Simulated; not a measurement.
## Run report: CaCd2As2, single-point calculation

System: CaCd2As2 (P-3m1, 5 atoms in the cell).
Method: DFT, PBE, plane waves, PAW, no spin polarisation.

The structure derives from an entry of the Crystallography Open Database. The geometry comes from this level: r2SCAN (a point of a series of strains). Figures and captions count atoms from 1; the log counts them from 0 in places.

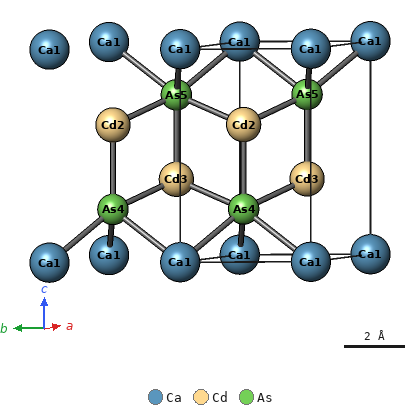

Figure 1. The input geometry (ball-and-stick view of the cell of the calculation, repeated 1 × 2 × 1, seen at an oblique angle; atoms are numbered from 1 in the order of the input). Near neighbours in the crystal (not all of them lie inside the picture): Ca has 6 As at 3.06 Å; Cd has 4 As at 2.71 to 2.85 Å; As has 3 Ca at 3.06 Å and 4 Cd at 2.71 to 2.85 Å.

## Input file
```yaml
crystal:
  lattice:
    - [4.4088339752, 0.0, 0.0]
    - [-2.2044169876, 3.8181622236, 0.0]
    - [0.0, 0.0, 7.1920936485]
  atoms:
    - { symbol: Ca, position: [0.0, 0.0, 0.0] }
    - { symbol: Cd, position: [0.3333333333, 0.6666666667, 0.6336383048] }
    - { symbol: Cd, position: [0.6666666667, 0.3333333333, 0.3663616952] }
    - { symbol: As, position: [0.3333333333, 0.6666666667, 0.2373623222] }
    - { symbol: As, position: [0.6666666667, 0.3333333333, 0.7626376778] }
kpoints:
  mp_grid: { grid: [6, 6, 4] }
  band_path:
    path:
      - [0.0, 0.0, 0.0]
      - [0.5, 0.0, 0.0]
      - [0.3333333333, 0.3333333333, 0.0]
      - [0.0, 0.0, 0.5]
      - [0.5, 0.0, 0.5]
      - [0.3333333333, 0.3333333333, 0.5]
    npoints: 1
hamiltonian:
  xc: pbe
scf:
  occupations: { method: fermi_dirac, width: 0.02 }
  n_extra_bands: 5
output:
  forces: true
  stress: true
  eigenvalues: true
  write_density: true
  write_potential: true
  elf: true
  volumetric_format: npy
```

Machine: 4 threads of Arm Neoverse V1, 24 GiB of memory available, shared host.

Launched with:
```bash
dft run input.yaml --threads 4 --pin off --max-ram 4608MiB --backend cpu --events-out ev --progress --plain --runs-dir out
```

## Output
```
scf.n_extra_bands = 5 over 40 filled bands (N_el = 80.0): the run solves 45 bands
Engine: dft, aarch64-unknown-linux-gnu
Pseudopotentials: kind: paw
Pseudopotential: Ca, paw, valence charge 10, recommended cutoff 420 eV (normal), Ca.paw
Pseudopotential: Cd, paw, valence charge 20, recommended cutoff 420 eV (normal), Cd.paw
Pseudopotential: As, paw, valence charge 15, recommended cutoff 420 eV (normal), As.paw
Functional definition: PBE
  parameter kappa = 0.804
  parameter beta = 0.06672455060314922
  exchange = pbe_x(kappa = kappa, mu = beta*pi^2/3)
  correlation = pbe_c(beta = beta)
Crystal: 5 atoms, lattice volume = 121.069 Å³
Basis set: ecut = 420 eV, 2347 PW (Γ), exchange–correlation on 60×60×100 points (8 copies of the dense FFT grid, shifted against one another)
Bands: 45, of which v1, the nominal top of the filled ones, is band 40 counted from 1 (39 counted from 0)
Symmetry: 12 space group operations
Space group: P-3m1 (ITA 164), of the structure as read, at distance tolerance 4.9e-5 Å
k-points: 24 of 144
Non-local potential: Ca, projectors of the file, l = 0: 3, l = 1: 2, l = 2: 2
Non-local potential: Cd, projectors of the file, l = 0: 3, l = 1: 2, l = 2: 2, l = 3: 1
Non-local potential: As, projectors of the file, l = 0: 2, l = 1: 2, l = 2: 3, l = 3: 1
PAW form: soft (Blöchl's): semilocal exchange-correlation on the pseudo side does not see the compensation charge
PAW one-centre angular grid: Ca, 110 points (default); XC on 64 Gauss nodes
PAW one-centre angular grid: Cd, 590 points (default); XC on 64 Gauss nodes
PAW one-centre angular grid: As, 590 points (default); XC on 64 Gauss nodes
Initial density: superposition of atomic densities (neutral atoms: chi_scale 0, normalization atom), corrected by the library's trained network
Initial wavefunctions: pseudopotential atomic-orbital guess
Functional: x = pbe(κ = 0.804, μ = 0.2195149727645171), c = pbe(β = 0.06672455060314922)
SCF iter   1: F=—  HF=-28041.017971 eV  |F-HF|=—  |Δ(HF+E_count)|=         —  Δρ=2.02e-3  dr2=1.38e-2  ethr=1.77e-3  ⟨swp⟩=8.5  Hψ=4353  notcnv=0
preconditioner: auto → Resta (q_TF=auto, 2.546 Å⁻¹)  ε∞=4.5  [insulator: Δε(μ)=0.249 eV  Ē_g=11.705 eV  σ=0.020 eV  W_gap=1.00  n_scr=34 (ndim 8)  ℏωp=21.9 eV  f_vac=0.043  D(μ)=0.00/eV (n_scr^D=0)  ε∞_Penn≈4.5]
SCF iter   2: F=—  HF=-28041.016241 eV  |F-HF|=—  |Δ(HF+E_count)|=   1.73e-3  Δρ=1.04e-3  dr2=2.07e-3  ethr=1.72e-5  ⟨swp⟩=2.3  Hψ=1471  notcnv=0  defer=21
SCF iter   3: F=—  HF=-28041.016082 eV  |F-HF|=—  |Δ(HF+E_count)|=   1.60e-4  Δρ=3.73e-4  dr2=2.33e-4  ethr=2.59e-6  ⟨swp⟩=2.0  Hψ=1460  notcnv=0  defer=21
SCF iter   4: F=—  HF=-28041.016135 eV  |F-HF|=—  |Δ(HF+E_count)|=   5.39e-5  Δρ=1.19e-4  dr2=2.70e-5  ethr=2.92e-7  ⟨swp⟩=2.0  Hψ=1453  notcnv=0  defer=21
SCF iter   5: F=—  HF=-28041.016137 eV  |F-HF|=—  |Δ(HF+E_count)|=   1.42e-6  Δρ=4.87e-5  dr2=3.43e-6  ethr=3.38e-8  ⟨swp⟩=2.1  Hψ=1566  notcnv=0  defer=21
SCF iter   6: F=—  HF=-28041.016138 eV  |F-HF|=—  |Δ(HF+E_count)|=   1.16e-6  Δρ=1.44e-5  dr2=3.72e-7  ethr=4.29e-9  ⟨swp⟩=2.0  Hψ=1803  notcnv=0  defer=21
SCF iter   7: F=-28041.016138 eV  HF=-28041.016138 eV  |F-HF|=2.36e-9  |Δ(HF+E_count)|=   3.93e-7  Δρ=6.53e-6  dr2=6.15e-8  ethr=1.25e-10  ⟨swp⟩=11.7  Hψ=7288  notcnv=0
SCF 1 converged in 7 iterations: F = -28041.016138 eV  dr2 = 6.15e-8
  greatest PAW one-centre occupation: 1.000 electrons in one spin orbital (limit 2), on the Cd atom at site 2 (counted from 0), in its partial waves of l = 0
```

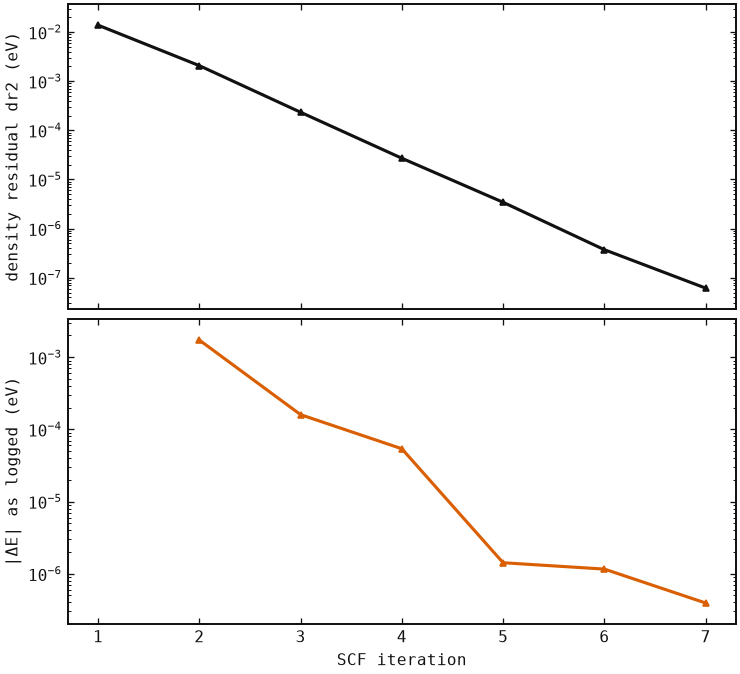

Figure 2. Convergence of the self-consistent field: density residual dr2 and size of the energy change against the SCF iteration. The residual falls at every step.

```
NSCF: frozen V_eff on 6 k-points
SCF converged after 7 iterations
Free energy (F): -28041.016138 eV
Harris-Foulkes:  -28041.016138 eV  (|F-HF|=2.36e-9)
Internal energy: -28041.016131 eV  (E = F + TS)
E sigma→0 (E₀):  -28041.016135 eV
Entropy (-TS):   -0.000007 eV (-0.001 meV/atom)
Fermi energy:    10.495542 eV
--- Per-component energies (eV) ---
  E_band       = -1511.065508
  E_kinetic    = 1495.063875
  E_local      = -11745.849445  (includes V_loc(G=0)·N_el)
  E_nonlocal   = -1211.875467
  E_hartree    = 5703.120692
  E_xc         = -650.878223
  E_vxc        = -775.398429  (∫ρ·V_xc dr)
  E_paw        = -12694.366826  (= ΣΔE_a)
  E_vpaw       = -679.270808  (= ΣTr[D̂ρ^β])
  E_aug_tail   = 0.000037  (compensation charges beyond the density's cutoff)
  E_ewald      = -8936.230774
  E_smearing   = -0.000007  (= −TS)
  E_closure    = 0.000000  (closes the sum)
  Σ components = -28041.016138   (vs F -28041.016138, Δ=0.00e0)
--- Forces (eV/Å), atoms counted from 1 ---
  atom   1  Ca     0.00000000    -0.00000000     0.00000000
  atom   2  Cd     0.00000000    -0.00000000     0.01403836
  atom   3  Cd     0.00000000     0.00000000    -0.01403836
  atom   4  As    -0.00000000    -0.00000000    -0.15787709
  atom   5  As     0.00000000     0.00000000     0.15787709
  max |Σ_I F_I| component: 1.97e-31 eV/Å
--- Stress (GPa, compression-positive) ---
        1.461496       0.000000      -0.000000
       -0.000000       1.461496       0.000000
       -0.000000       0.000000       1.170778
  P = ⅓ Tr σ = 1.3646 GPa (13.646 kbar)
--- Band table (eV; the first three rows and the last of 24) ---
  k-point 0: bands = ["-92.3769", "-92.3759", "-53.4416", "-53.4397", "-53.4397", "-53.4349", "-53.4339", "-53.4339", "-30.8574", "-24.6255", "-24.6255", "-24.6255", "-24.6255", "-24.6236", "-24.6235", "-24.6162", "-24.6162", "-24.6160", "-24.6160", "-11.9097", "-11.8510", "-11.8510", "-1.1148", "-0.5272", "1.3510", "1.3510", "1.3634", "1.3634", "1.6991", "1.6991", "1.8286", "1.9018", "1.9886", "1.9886", "5.3198", "9.0788", "9.0788", "10.1345", "10.3546", "10.3546", "10.6226", "11.1384", "12.6886", "12.9193", "12.9193"]
  k-point 1: bands = ["-92.3769", "-92.3759", "-53.4417", "-53.4397", "-53.4397", "-53.4349", "-53.4339", "-53.4339", "-30.8574", "-24.6255", "-24.6255", "-24.6254", "-24.6254", "-24.6236", "-24.6235", "-24.6162", "-24.6162", "-24.6160", "-24.6160", "-11.9098", "-11.8510", "-11.8510", "-1.0243", "-0.6035", "1.3481", "1.3481", "1.3648", "1.3648", "1.7023", "1.7023", "1.7336", "1.8559", "1.9865", "1.9865", "5.7378", "9.0673", "9.2097", "9.2097", "10.1155", "10.1155", "10.8985", "11.7402", "12.9854", "12.9854", "13.0430"]
  k-point 2: bands = ["-92.3769", "-92.3759", "-53.4417", "-53.4397", "-53.4397", "-53.4349", "-53.4339", "-53.4339", "-30.8574", "-24.6255", "-24.6255", "-24.6254", "-24.6254", "-24.6236", "-24.6235", "-24.6162", "-24.6162", "-24.6161", "-24.6161", "-11.9099", "-11.8510", "-11.8510", "-0.8197", "-0.7946", "1.3452", "1.3452", "1.3661", "1.3661", "1.6153", "1.7055", "1.7055", "1.8489", "1.9844", "1.9844", "6.2775", "8.2957", "9.4590", "9.4590", "9.7715", "9.7715", "10.9749", "11.9129", "12.9837", "12.9837", "14.1612"]
  k-point 23: bands = ["-92.3764", "-92.3764", "-53.4416", "-53.4416", "-53.4406", "-53.4335", "-53.4335", "-53.4332", "-30.8553", "-24.6256", "-24.6256", "-24.6255", "-24.6252", "-24.6233", "-24.6233", "-24.6161", "-24.6160", "-24.6160", "-24.6160", "-11.8978", "-11.8806", "-11.8806", "-0.4570", "-0.4570", "1.4126", "1.5420", "1.5827", "1.5827", "1.6611", "1.7355", "1.7355", "1.8947", "2.3207", "2.3207", "5.6272", "5.6272", "7.0054", "7.6544", "8.8172", "8.8172", "12.2539", "12.2539", "13.6382", "14.1085", "14.1085"]
```

## File bands.tsv
```
# k_distance	band_0	band_1	band_2	band_3	band_4	band_5	band_6	band_7	band_8	band_9	band_10	band_11	band_12	band_13	band_14	band_15	band_16	band_17	band_18	band_19	band_20	band_21	band_22	band_23	band_24	band_25	band_26	band_27	band_28	band_29	band_30	band_31	band_32	band_33	band_34	band_35	band_36	band_37	band_38	band_39	band_40	band_41	band_42	band_43	band_44
# fermi_ev = 10.495542
# lock_threshold_ev = 1e-6
# [0, 0, 0] at k_distance = 0.000000
# [0.5, 0, 0] at k_distance = 0.822802
# [0.3333333333, 0.3333333333, 0] at k_distance = 1.297847
# [0, 0, 0.5] at k_distance = 2.343542
# [0.5, 0, 0.5] at k_distance = 3.166344
# [0.3333333333, 0.3333333333, 0.5] at k_distance = 3.641389
# levels_relative_to = fermi_ev
# free_energy_ev = -28041.016138
# largest_residual_norms_ev = 9.442e-4 9.020e-4 7.773e-4 9.091e-4 7.661e-4 6.989e-4 8.240e-4 7.712e-4 8.245e-4 3.040e-4 3.372e-4 3.180e-4 3.026e-4 2.764e-4 3.522e-4 2.599e-4 3.642e-4 3.337e-4 3.230e-4 8.625e-4 8.793e-4 9.711e-4 2.678e-4 3.126e-4 3.021e-4 2.780e-4 2.377e-4 3.087e-4 2.470e-4 2.728e-4 2.817e-4 2.891e-4 3.358e-4 4.682e-4 6.487e-4 7.554e-4 1.455e-3 8.719e-4 4.768e-4 9.550e-4 1.016e-3 8.404e-4 1.510e-3 1.899e-3 1.935e-3
0.000000	-102.872475	-102.871482	-63.937180	-63.935248	-63.935248	-63.930412	-63.929401	-63.929401	-41.352941	-35.121019	-35.121019	-35.121018	-35.121018	-35.119098	-35.119071	-35.111787	-35.111787	-35.111577	-35.111577	-22.405267	-22.346527	-22.346527	-11.610374	-11.022703	-9.144533	-9.144533	-9.132094	-9.132094	-8.796411	-8.796411	-8.666901	-8.593710	-8.506929	-8.506929	-5.175756	-1.416788	-1.416788	-0.361003	-0.140952	-0.140952	0.127071	0.642853	2.193077	2.423735	2.423735
0.822802	-102.872142	-102.871810	-63.937192	-63.937135	-63.935796	-63.929497	-63.928922	-63.928705	-41.351047	-35.121134	-35.121090	-35.120958	-35.120790	-35.118917	-35.118906	-35.111737	-35.111660	-35.111532	-35.111309	-22.395400	-22.389053	-22.355949	-11.021796	-10.985310	-9.065362	-8.996042	-8.901522	-8.892983	-8.861193	-8.788501	-8.725473	-8.519987	-8.344669	-8.245225	-5.121369	-4.282854	-3.140954	-2.293074	-2.243548	-1.417148	0.887520	2.085193	2.537380	3.853797	3.873069
1.297847	-102.871977	-102.871977	-63.937169	-63.937169	-63.936122	-63.929080	-63.929080	-63.928719	-41.350814	-35.121105	-35.121105	-35.120921	-35.120833	-35.118894	-35.118894	-35.111692	-35.111521	-35.111521	-35.111459	-22.393357	-22.376164	-22.376164	-10.968319	-10.968319	-9.094166	-8.954955	-8.906320	-8.906320	-8.823179	-8.746742	-8.746742	-8.587685	-8.169885	-8.169885	-4.577977	-4.577977	-3.965468	-2.518899	-2.518899	-2.079677	2.222252	2.492477	2.492477	3.484209	3.484209
2.343542	-102.872476	-102.871483	-63.937193	-63.935249	-63.935249	-63.930434	-63.929408	-63.929408	-41.352945	-35.121078	-35.121078	-35.120963	-35.120963	-35.119133	-35.119041	-35.111770	-35.111770	-35.111598	-35.111598	-22.405436	-22.346530	-22.346530	-11.315288	-11.290191	-9.150384	-9.150384	-9.129461	-9.129461	-8.880232	-8.790079	-8.790079	-8.646677	-8.511182	-8.511182	-4.218077	-2.199806	-1.036521	-1.036521	-0.724029	-0.724029	0.479379	1.417312	2.488112	2.488112	3.665692
3.166344	-102.872142	-102.871811	-63.937200	-63.937136	-63.935801	-63.929499	-63.928922	-63.928710	-41.351048	-35.121190	-35.121021	-35.120921	-35.120864	-35.118903	-35.118899	-35.111700	-35.111699	-35.111490	-35.111356	-22.395419	-22.389011	-22.355953	-11.016404	-10.957173	-9.066761	-8.994977	-8.916568	-8.903260	-8.859617	-8.794892	-8.740769	-8.517799	-8.377549	-8.227622	-5.072913	-4.955034	-2.442558	-2.339637	-1.334589	-1.200680	1.248791	1.524612	1.628502	2.203140	3.429187
3.641389	-102.871976	-102.871976	-63.937160	-63.937160	-63.936115	-63.929071	-63.929071	-63.928708	-41.350809	-35.121112	-35.121112	-35.120995	-35.120749	-35.118879	-35.118879	-35.111628	-35.111519	-35.111519	-35.111518	-22.393371	-22.376138	-22.376138	-10.952563	-10.952563	-9.082898	-8.953555	-8.912891	-8.912891	-8.834439	-8.760068	-8.760068	-8.600882	-8.174836	-8.174836	-4.868326	-4.868326	-3.490148	-2.841116	-1.678346	-1.678346	1.758373	1.758373	3.142673	3.612985	3.612985
```

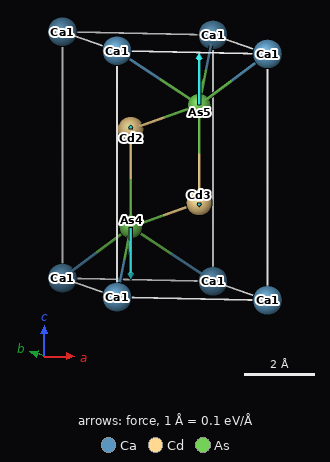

Figure 3. Forces on the atoms as teal arrows (ball-and-stick view of the cell of the calculation, seen slightly off an axis; atoms are numbered from 1 in the order of the input). The largest act on As4, As5 (0.16 eV/Å). The geometry is not a stationary point of this energy.

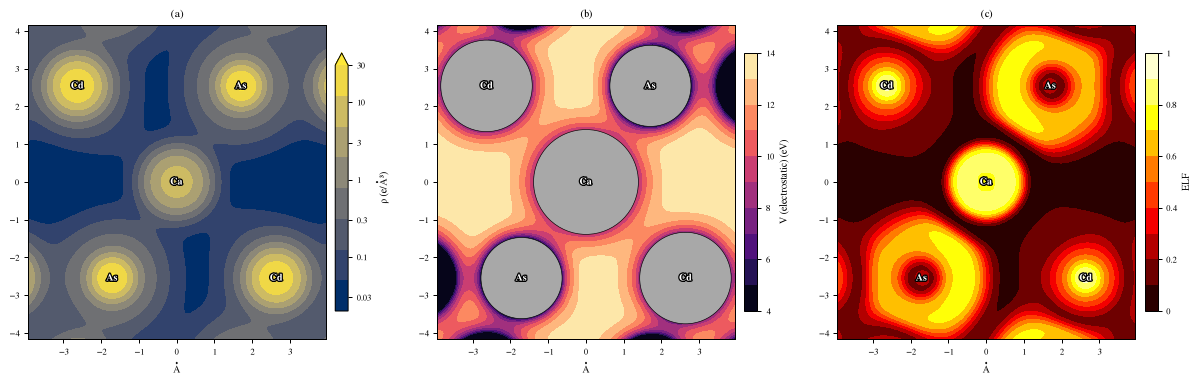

Figure 4. (a) valence pseudo-density; (b) electrostatic potential energy of an electron; (c) ELF on the (110) plane of the conventional cell. Grey discs, where drawn, cover atomic cores. The section cuts through Ca, Cd and As sites. Away from the nuclei the density in this plane falls to 0.01 e/Å³ at its lowest. The strong features right at Ca and Cd lie inside the PAW spheres (semicore, d or f shells) and say nothing about bonding. Outside the cores the potential energy rises away from the atoms and is highest about 2.6 Å from the nearest atoms; outside the discs it spans about 10 eV, and its zero is arbitrary. The fields are those of the smooth PAW valence density.

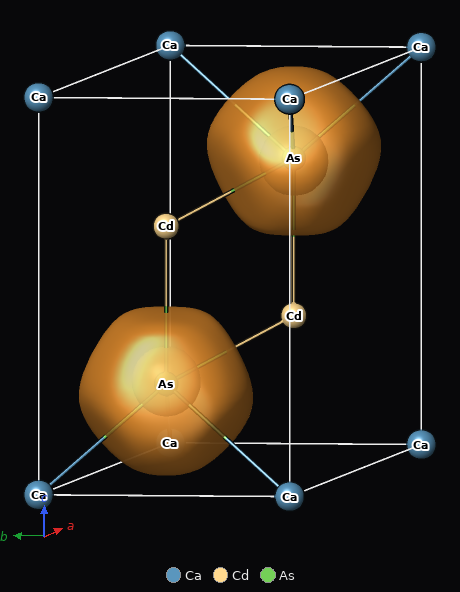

Figure 5. Isosurface of the ELF at 0.5 (orange), seen at an oblique angle. Core shells and regions of very low density are left out. Sticks mark near contacts. The outline is the cell set on symmetry axes. Values along some short contacts: Cd–As (2.71 Å): the ELF peaks at about 0.65 in the valence shell of As, 1.0 Å from its nucleus, and drops to about 0.15 between the two atoms. Ca–As (3.06 Å): the ELF peaks at about 0.75 in the valence shell of As, 1.1 Å from its nucleus, and drops to about 0.10 between the two atoms (a largely ionic contact).

## Summary

```tsv
quantity	value
outcome	converged
space group (tolerance 0.01 Å)	P-3m1 (164)
electrons treated	80
free energy	−28041.0161 eV
Fermi energy	10.496 eV
band gap	0.27 eV
pressure	1.36 GPa
largest force (length of the vector)	0.158 eV/Å
wall time	3.4 s (CPU time 13 s)
peak memory	0.5 GiB
```
